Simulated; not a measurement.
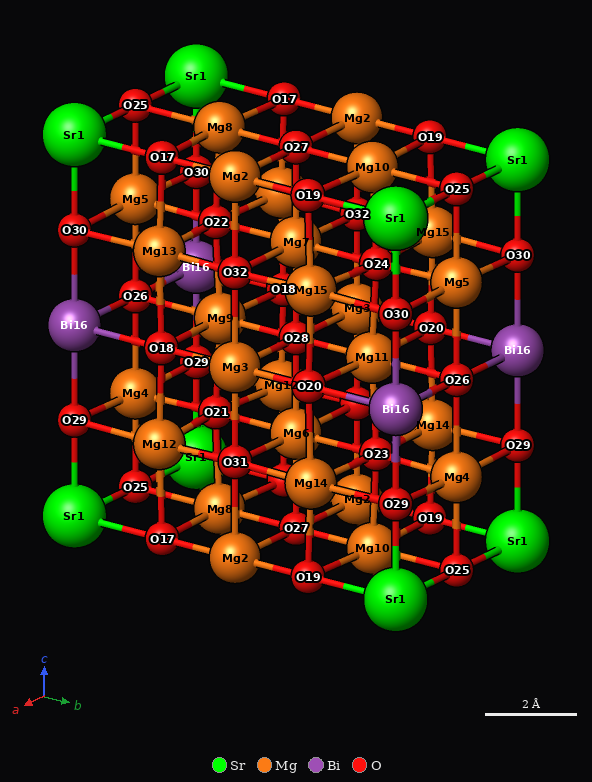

**Figure 1.** The structure as given in the input (ball-and-stick view of the cell of the calculation, seen at an oblique angle; atoms are numbered from 1 in the order of the input). An atom can appear more than once, as a periodic image.

## SrMg₁₄BiO₁₆: a changed input and its effect

System: SrMg₁₄BiO₁₆ (32 atoms in the cell).
Method of run A: DFT PBE, scalar-relativistic, plane waves, PAW, no spin polarisation.

The structure derives from a Materials Project entry. Text and figures count atoms from 1; the logs count them from 0 in places.

**Input file, run A**
```yaml
crystal:
  lattice:
    - [4.53401015, 0.0, 0.0]
    - [0.0, 8.8011595, 0.0]
    - [0.0, 0.0, 8.99133591]
  atoms:
    - { symbol: Sr, position: [0.0, 0.0, 0.0] }
    - { symbol: Mg, position: [0.0, 0.5, 0.0] }
    - { symbol: Mg, position: [0.0, 0.5, 0.5] }
    - { symbol: Mg, position: [0.5, 0.0, 0.24494983] }
    - { symbol: Mg, position: [0.5, 0.0, 0.75505017] }
    - { symbol: Mg, position: [0.5, 0.5, 0.24897248] }
    - { symbol: Mg, position: [0.5, 0.5, 0.75102752] }
    - { symbol: Mg, position: [0.5, 0.26203341, 0.0] }
    - { symbol: Mg, position: [0.5, 0.26423585, 0.5] }
    - { symbol: Mg, position: [0.5, 0.73796659, 0.0] }
    - { symbol: Mg, position: [0.5, 0.73576415, 0.5] }
    - { symbol: Mg, position: [0.0, 0.26418457, 0.24695594] }
    - { symbol: Mg, position: [0.0, 0.26418457, 0.75304406] }
    - { symbol: Mg, position: [0.0, 0.73581543, 0.24695594] }
    - { symbol: Mg, position: [0.0, 0.73581543, 0.75304406] }
    - { symbol: Bi, position: [0.0, 0.0, 0.5] }
    - { symbol: O, position: [0.0, 0.27311387, 0.0] }
    - { symbol: O, position: [0.0, 0.27089525, 0.5] }
    - { symbol: O, position: [0.0, 0.72688613, 0.0] }
    - { symbol: O, position: [0.0, 0.72910475, 0.5] }
    - { symbol: O, position: [0.5, 0.24961139, 0.25062741] }
    - { symbol: O, position: [0.5, 0.24961139, 0.74937259] }
    - { symbol: O, position: [0.5, 0.75038861, 0.25062741] }
    - { symbol: O, position: [0.5, 0.75038861, 0.74937259] }
    - { symbol: O, position: [0.5, 0.0, 0.0] }
    - { symbol: O, position: [0.5, 0.0, 0.5] }
    - { symbol: O, position: [0.5, 0.5, 0.0] }
    - { symbol: O, position: [0.5, 0.5, 0.5] }
    - { symbol: O, position: [0.0, 0.0, 0.25076238] }
    - { symbol: O, position: [0.0, 0.0, 0.74923762] }
    - { symbol: O, position: [0.0, 0.5, 0.25171879] }
    - { symbol: O, position: [0.0, 0.5, 0.74828121] }
basis:
  ecutwfc: 420
kpoints:
  mp_grid: { grid: [8, 4, 4] }
hamiltonian:
  xc: pbe
scf:
  occupations: { method: gaussian, width: 0.1 }
output:
  forces: true
  stress: true
  eigenvalues: true
  populations: true
```

Command:
```bash
dft run input.yaml --threads 4 --pin off --max-ram 7168MiB --backend cpu --events-out ev --progress --plain --runs-dir out
```

Hardware: 4 threads of Arm Neoverse N1, 16 GiB of memory available, shared host.

**Output, shortened to warnings, some set-up lines, iterations and results (run A)**
```
Basis set: ecut = 420 eV, 7021 PW (Γ), exchange–correlation on 64×120×128 points (8 copies of the dense FFT grid, shifted against one another)
Symmetry: 8 space group operations
k-points: 45 of 128
Initial density: superposition of atomic densities (neutral atoms: chi_scale 0, normalization atom), corrected by the library's trained network
[...]
SCF iter   1: F=—  HF=-51988.241221 eV  |F-HF|=—  |Δ(HF+E_count)|=         —  Δρ=3.61e-3  dr2=1.26e-1  ethr=1.77e-3  ⟨swp⟩=6.4  Hψ=32250  notcnv=0  defer=227
SCF iter   2: F=—  HF=-51988.230759 eV  |F-HF|=—  |Δ(HF+E_count)|=   1.05e-2  Δρ=2.24e-3  dr2=7.24e-2  ethr=4.83e-5  ⟨swp⟩=1.6  Hψ=8899  notcnv=0  defer=341
SCF iter   3: F=—  HF=-51988.216551 eV  |F-HF|=—  |Δ(HF+E_count)|=   1.42e-2  Δρ=9.46e-4  dr2=1.71e-2  ethr=2.77e-5  ⟨swp⟩=2.0  Hψ=8516  notcnv=0  defer=341
SCF iter   4: F=—  HF=-51988.213333 eV  |F-HF|=—  |Δ(HF+E_count)|=   3.22e-3  Δρ=4.74e-4  dr2=6.28e-3  ethr=6.56e-6  ⟨swp⟩=2.0  Hψ=8309  notcnv=0  defer=341
SCF iter   5: F=—  HF=-51988.212018 eV  |F-HF|=—  |Δ(HF+E_count)|=   1.31e-3  Δρ=2.61e-4  dr2=1.68e-3  ethr=2.41e-6  ⟨swp⟩=2.0  Hψ=8437  notcnv=0  defer=390
SCF iter   6: F=—  HF=-51988.211620 eV  |F-HF|=—  |Δ(HF+E_count)|=   3.98e-4  Δρ=1.17e-4  dr2=3.09e-4  ethr=6.43e-7  ⟨swp⟩=2.0  Hψ=8194  notcnv=0  defer=412
SCF iter   7: F=—  HF=-51988.211532 eV  |F-HF|=—  |Δ(HF+E_count)|=   8.83e-5  Δρ=5.72e-5  dr2=5.26e-5  ethr=1.19e-7  ⟨swp⟩=2.0  Hψ=8402  notcnv=0  defer=436
SCF iter   8: F=—  HF=-51988.216950 eV  |F-HF|=—  |Δ(HF+E_count)|=   5.42e-3  Δρ=3.37e-5  dr2=9.77e-6  ethr=2.02e-8  ⟨swp⟩=2.0  Hψ=12851  notcnv=0  defer=661
SCF iter   9: F=—  HF=-51988.216948 eV  |F-HF|=—  |Δ(HF+E_count)|=   1.33e-6  Δρ=1.29e-5  dr2=2.56e-6  ethr=3.74e-9  ⟨swp⟩=2.0  Hψ=12063  notcnv=0  defer=661
SCF iter  10: F=—  HF=-51988.216948 eV  |F-HF|=—  |Δ(HF+E_count)|=   7.02e-7  Δρ=6.88e-6  dr2=6.56e-7  ethr=9.80e-10  ⟨swp⟩=2.0  Hψ=11430  notcnv=0  defer=661
SCF iter  11: F=—  HF=-51988.216947 eV  |F-HF|=—  |Δ(HF+E_count)|=   1.59e-7  Δρ=3.06e-6  dr2=1.29e-7  ethr=2.51e-10  ⟨swp⟩=2.0  Hψ=11441  notcnv=0  defer=661
SCF iter  12: F=-51988.216947 eV  HF=-51988.216947 eV  |F-HF|=1.49e-8  |Δ(HF+E_count)|=   3.74e-8  Δρ=1.40e-6  dr2=2.06e-8  ethr=3.83e-11  ⟨swp⟩=11.5  Hψ=38039  notcnv=0
SCF 1 converged in 12 iterations: F = -51988.216947 eV  dr2 = 2.06e-8
SCF converged after 12 iterations
Free energy (F): -51988.216947 eV
Harris-Foulkes:  -51988.216947 eV  (|F-HF|=1.49e-8)
Internal energy: -51988.208071 eV  (E = F + TS)
E sigma→0 (E₀):  -51988.212509 eV
Entropy (-TS):   -0.008877 eV (-0.277 meV/atom)
Fermi energy:    12.098946 eV
--- Per-component energies (eV) ---
  E_band       = -4476.559443
  E_kinetic    = 4453.581450
  E_local      = -26069.507985  (includes V_loc(G=0)·N_el)
  E_nonlocal   = 2864.090851
  E_hartree    = 8969.459438
  E_xc         = -1941.315703
  E_vxc        = -2376.236781  (∫ρ·V_xc dr)
  E_paw        = -19977.813222  (= ΣΔE_a)
  E_vpaw       = -1287.447701  (= ΣTr[D̂ρ^β])
  E_aug_tail   = 0.038438  (compensation charges beyond the density's cutoff)
  E_ewald      = -20286.741338
  E_smearing   = -0.008877  (= −TS)
  E_closure    = -0.000000  (closes the sum)
  Σ components = -51988.216947   (vs F -51988.216947, Δ=0.00e0)
--- Forces (eV/Å), atoms counted from 1 ---
  atom   1  Sr     0.00000000     0.00000000     0.00000000
  atom   2  Mg     0.00000000     0.00000000     0.00000000
  atom   3  Mg    -0.00000000     0.00000000     0.00000000
  atom   4  Mg     0.00000000     0.00000000    -0.01311928
  atom   5  Mg     0.00000000     0.00000000     0.01311928
  atom   6  Mg     0.00000000     0.00000000     0.00783243
  atom   7  Mg     0.00000000     0.00000000    -0.00783243
  atom   8  Mg     0.00000000     0.05407633     0.00000000
  atom   9  Mg     0.00000000     0.03561295     0.00000000
  atom  10  Mg     0.00000000    -0.05407633     0.00000000
  atom  11  Mg     0.00000000    -0.03561295     0.00000000
  atom  12  Mg     0.00000000     0.04499363     0.00110974
  atom  13  Mg     0.00000000     0.04499363    -0.00110974
  atom  14  Mg     0.00000000    -0.04499363     0.00110974
  atom  15  Mg    -0.00000000    -0.04499363    -0.00110974
  atom  16  Bi    -0.00000000     0.00000000     0.00000000
  atom  17  O      0.00000000    -0.01096145     0.00000000
  atom  18  O      0.00000000     0.05901058     0.00000000
  atom  19  O      0.00000000     0.01096145     0.00000000
  atom  20  O      0.00000000    -0.05901058     0.00000000
  atom  21  O      0.00000000     0.04048333    -0.00109950
  atom  22  O      0.00000000     0.04048333     0.00109950
  atom  23  O      0.00000000    -0.04048333    -0.00109950
  atom  24  O      0.00000000    -0.04048333     0.00109950
  atom  25  O      0.00000000     0.00000000     0.00000000
  atom  26  O     -0.00000000     0.00000000     0.00000000
  atom  27  O      0.00000000     0.00000000     0.00000000
  atom  28  O      0.00000000     0.00000000     0.00000000
  atom  29  O      0.00000000     0.00000000    -0.04307153
  atom  30  O      0.00000000     0.00000000     0.04307153
[...]
```

The input of run B differs as follows (lines with − go, lines with + come):
```diff
-    - [4.53401015, 0.0, 0.0]
-    - [0.0, 8.8011595, 0.0]
-    - [0.0, 0.0, 8.99133591]
+    - [4.4613299673, 0.0, 0.0]
+    - [0.0, 8.6600769132, 0.0]
+    - [0.0, 0.0, 8.8472047954]
-  xc: pbe
+  xc: pbesol
```

Predict how the results change.

The total energies belong to different methods, so their difference says nothing on which is more stable or more accurate. The pressure goes from −0.35 to 2.47 GPa. The largest force goes from 0.059 to 0.170 eV/Å. The volume per atom goes from 11.21 to 10.68 Å³. The functional changes from PBE to PBEsol. The SCF takes 13 iterations against 12. The plane waves at Γ go from 7021 to 6707.

**Output, shortened to warnings, some set-up lines, iterations and results (run B)**
```
Basis set: ecut = 420 eV, 6707 PW (Γ), exchange–correlation on 60×120×120 points (8 copies of the dense FFT grid, shifted against one another)
Symmetry: 8 space group operations
k-points: 45 of 128
Initial density: superposition of atomic densities (neutral atoms: chi_scale 0, normalization atom), corrected by the library's trained network
[...]
SCF iter   1: F=—  HF=-51512.977753 eV  |F-HF|=—  |Δ(HF+E_count)|=         —  Δρ=1.58e-2  dr2=8.90e-1  ethr=1.77e-3  ⟨swp⟩=6.3  Hψ=32479  notcnv=0  defer=202
SCF iter   2: F=—  HF=-51512.760813 eV  |F-HF|=—  |Δ(HF+E_count)|=   2.17e-1  Δρ=3.58e-3  dr2=9.97e-2  ethr=3.41e-4  ⟨swp⟩=2.0  Hψ=10450  notcnv=0  defer=1119
SCF iter   3: F=—  HF=-51512.747539 eV  |F-HF|=—  |Δ(HF+E_count)|=   1.33e-2  Δρ=2.03e-3  dr2=4.58e-2  ethr=3.82e-5  ⟨swp⟩=1.2  Hψ=6215  notcnv=0  defer=1119
SCF iter   4: F=—  HF=-51512.738767 eV  |F-HF|=—  |Δ(HF+E_count)|=   8.77e-3  Δρ=6.54e-4  dr2=8.50e-3  ethr=1.76e-5  ⟨swp⟩=2.0  Hψ=8456  notcnv=0  defer=1119
SCF iter   5: F=—  HF=-51512.737368 eV  |F-HF|=—  |Δ(HF+E_count)|=   1.40e-3  Δρ=5.47e-4  dr2=2.93e-3  ethr=3.26e-6  ⟨swp⟩=2.0  Hψ=8781  notcnv=0  defer=1116
SCF iter   6: F=—  HF=-51512.736749 eV  |F-HF|=—  |Δ(HF+E_count)|=   6.19e-4  Δρ=2.61e-4  dr2=8.08e-4  ethr=1.12e-6  ⟨swp⟩=2.0  Hψ=9228  notcnv=0  defer=1116
SCF iter   7: F=—  HF=-51512.736574 eV  |F-HF|=—  |Δ(HF+E_count)|=   1.75e-4  Δρ=1.11e-4  dr2=1.52e-4  ethr=3.10e-7  ⟨swp⟩=2.0  Hψ=8048  notcnv=0  defer=1116
SCF iter   8: F=—  HF=-51512.736514 eV  |F-HF|=—  |Δ(HF+E_count)|=   6.01e-5  Δρ=6.93e-5  dr2=3.30e-5  ethr=5.80e-8  ⟨swp⟩=2.0  Hψ=9646  notcnv=0  defer=1116
SCF iter   9: F=—  HF=-51512.732961 eV  |F-HF|=—  |Δ(HF+E_count)|=   3.55e-3  Δρ=5.13e-5  dr2=1.18e-5  ethr=1.27e-8  ⟨swp⟩=2.0  Hψ=12852  notcnv=0  defer=1129
SCF iter  10: F=—  HF=-51512.732959 eV  |F-HF|=—  |Δ(HF+E_count)|=   2.27e-6  Δρ=2.28e-5  dr2=3.23e-6  ethr=4.54e-9  ⟨swp⟩=2.0  Hψ=9286  notcnv=0  defer=1129
SCF iter  11: F=—  HF=-51512.732958 eV  |F-HF|=—  |Δ(HF+E_count)|=   7.16e-7  Δρ=8.63e-6  dr2=5.66e-7  ethr=1.24e-9  ⟨swp⟩=2.0  Hψ=8477  notcnv=0  defer=1129
SCF iter  12: F=—  HF=-51512.732958 eV  |F-HF|=—  |Δ(HF+E_count)|=   1.05e-7  Δρ=4.42e-6  dr2=1.96e-7  ethr=2.17e-10  ⟨swp⟩=2.0  Hψ=8719  notcnv=0  defer=1129
SCF iter  13: F=-51512.732958 eV  HF=-51512.732958 eV  |F-HF|=3.34e-8  |Δ(HF+E_count)|=   4.99e-8  Δρ=3.29e-6  dr2=4.18e-8  ethr=3.83e-11  ⟨swp⟩=11.4  Hψ=38330  notcnv=0
SCF 1 converged in 13 iterations: F = -51512.732958 eV  dr2 = 4.18e-8
SCF converged after 13 iterations
Free energy (F): -51512.732958 eV
Harris-Foulkes:  -51512.732958 eV  (|F-HF|=3.34e-8)
Internal energy: -51512.722057 eV  (E = F + TS)
E sigma→0 (E₀):  -51512.727508 eV
Entropy (-TS):   -0.010900 eV (-0.341 meV/atom)
Fermi energy:    12.829423 eV
--- Per-component energies (eV) ---
  E_band       = -4312.518082
  E_kinetic    = 4462.976702
  E_local      = -25567.033883  (includes V_loc(G=0)·N_el)
  E_nonlocal   = 2883.016827
  E_hartree    = 8772.023318
  E_xc         = -1924.273321
  E_vxc        = -2369.005290  (∫ρ·V_xc dr)
  E_paw        = -19523.847038  (= ΣΔE_a)
  E_vpaw       = -1266.565528  (= ΣTr[D̂ρ^β])
  E_aug_tail   = 0.038185  (compensation charges beyond the density's cutoff)
  E_ewald      = -20617.235625
  E_core_change = 1.612778  (= ΣΔE_core)
  E_smearing   = -0.010900  (= −TS)
  E_closure    = -0.000000  (closes the sum)
  Σ components = -51512.732958   (vs F -51512.732958, Δ=0.00e0)
--- Forces (eV/Å), atoms counted from 1 ---
  atom   1  Sr    -0.00000000     0.00000000     0.00000000
  atom   2  Mg     0.00000000     0.00000000     0.00000000
  atom   3  Mg     0.00000000     0.00000000     0.00000000
  atom   4  Mg     0.00000000     0.00000000     0.00734581
  atom   5  Mg     0.00000000     0.00000000    -0.00734581
  atom   6  Mg     0.00000000     0.00000000     0.01939538
  atom   7  Mg     0.00000000     0.00000000    -0.01939538
  atom   8  Mg     0.00000000    -0.04638371     0.00000000
  atom   9  Mg     0.00000000    -0.07248324     0.00000000
  atom  10  Mg     0.00000000     0.04638371     0.00000000
  atom  11  Mg     0.00000000     0.07248324     0.00000000
  atom  12  Mg     0.00000000    -0.07078456     0.01960810
  atom  13  Mg     0.00000000    -0.07078456    -0.01960810
  atom  14  Mg     0.00000000     0.07078456     0.01960810
  atom  15  Mg     0.00000000     0.07078456    -0.01960810
  atom  16  Bi    -0.00000000     0.00000000     0.00000000
  atom  17  O      0.00000000    -0.07928604     0.00000000
  atom  18  O      0.00000000     0.12274809     0.00000000
  atom  19  O      0.00000000     0.07928604     0.00000000
  atom  20  O      0.00000000    -0.12274809     0.00000000
  atom  21  O     -0.00000000     0.04284112    -0.00433621
  atom  22  O     -0.00000000     0.04284112     0.00433621
  atom  23  O      0.00000000    -0.04284112    -0.00433621
  atom  24  O      0.00000000    -0.04284112     0.00433621
  atom  25  O      0.00000000     0.00000000     0.00000000
  atom  26  O      0.00000000     0.00000000     0.00000000
  atom  27  O      0.00000000     0.00000000     0.00000000
  atom  28  O      0.00000000     0.00000000     0.00000000
  atom  29  O      0.00000000     0.00000000    -0.17002041
[...]
```

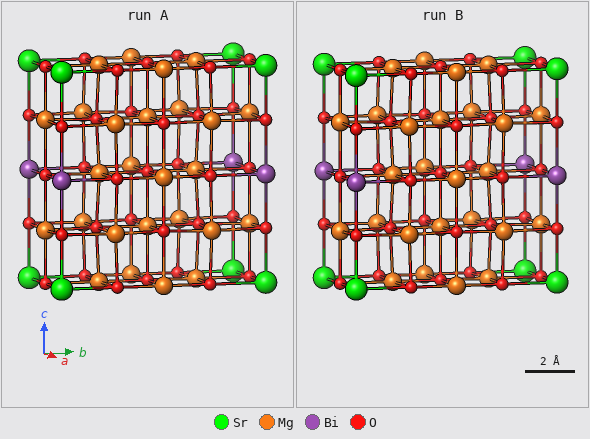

**Figure 2.** The two input geometries at one scale (ball-and-stick view of the cell of the calculation, seen slightly off an axis). No atom moves by more than 0.005 Å relative to the cell. The volume changes by −4.7 %, with a 4.534 → 4.461 Å (−1.6 %), b 8.801 → 8.660 Å (−1.6 %), c 8.991 → 8.847 Å (−1.6 %). Among the contacts that change: O–Sr 2.404 → 2.365 Å, Bi–O 2.384 → 2.346 Å, Mg–O 2.326 → 2.288 Å, Mg–O 2.306 → 2.269 Å.

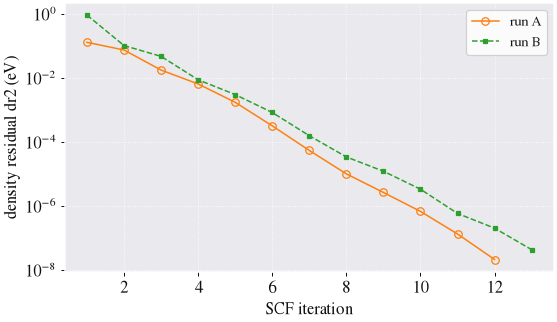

**Figure 3.** Convergence of the two runs: density residual dr2 against the SCF iteration. Run A takes 12 iterations in all, and run B takes 13.

**The two runs side by side**

```csv
quantity,run A,run B
outcome,converged,converged
free energy per atom (eV),−1624.6318,−1609.7729
gap on the mesh (eV),0.00,0.00
pressure (GPa),−0.35,2.47
volume per atom (Å³),11.21,10.68
largest force (eV/Å),0.059,0.170
SCF iterations,12,13
irreducible k-points,45,45
plane waves at Γ,7021,6707
wall time (shared host),2.3 min,2.3 min
```

For both runs: Spin–orbit coupling is left out, which matters for Bi. The cell holds an odd number of electrons but the run has no spin polarisation.
